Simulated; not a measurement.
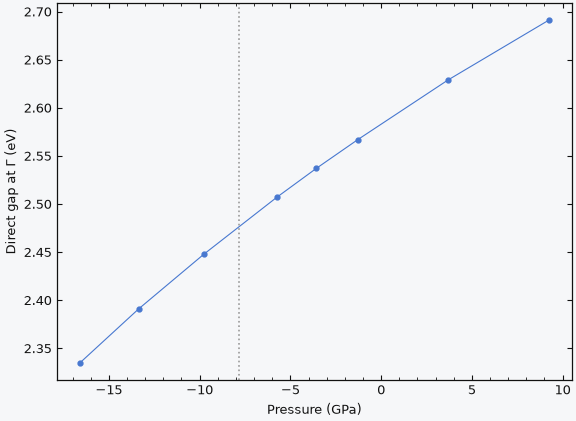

Direct gap at Γ. One run is left out (dotted line).

System: anatase TiO2, space group I4_1/amd, 6 atoms in the primitive cell. The cell is scaled at fixed shape and fractional positions. At 11.36 Å³/atom, a = 3.785 Å, c = 9.514 Å (tetragonal axes). Computed with an electronic-structure code: LDA, all-electron LAPW, no spin polarisation, no spin-orbit coupling, 13×13×13 k mesh.

```
 pressure  Γ (eV)  volume (Å³/atom)
−16.6 GPa    2.33             12.04
−13.4 GPa    2.39             11.81
 −9.8 GPa    2.45             11.59
 −5.7 GPa    2.51             11.36
 −3.6 GPa    2.54             11.24
 −1.3 GPa    2.57             11.13
  3.7 GPa    2.63             10.90
  9.2 GPa    2.69             10.68
```

What does the missing run, at −7.8 GPa, give?

A fit through the other points gives 2.48 eV at Γ (a parabola). The run itself gives 2.48 eV, within 0.01 eV of the estimate.

The smallest gap over all k points computed is 1.94, 1.98, 2.03, 2.05, 2.07, 2.09, 2.11, 2.15 and 2.19 eV in turn; it lies up to 0.50 eV under the lowest value plotted. LDA, GGA and most meta-GGA functionals understate gaps. A mesh with an odd division misses points of the zone boundary, where a smaller gap can lie.

Time and hardware: 9 timed runs behind this (inputs of 6 atoms) took 72 s to 3.3 min of wall time each (median 2.9 min), on 2 threads of Arm Neoverse V1 or Intel Xeon 6975P-C (Granite Rapids). Launch command: `dft run input.yaml --threads 2 --pin off --max-ram 8192MiB --backend cpu --events-out ev --progress --plain --runs-dir out`. The hosts were shared with other jobs. The program was a development build.
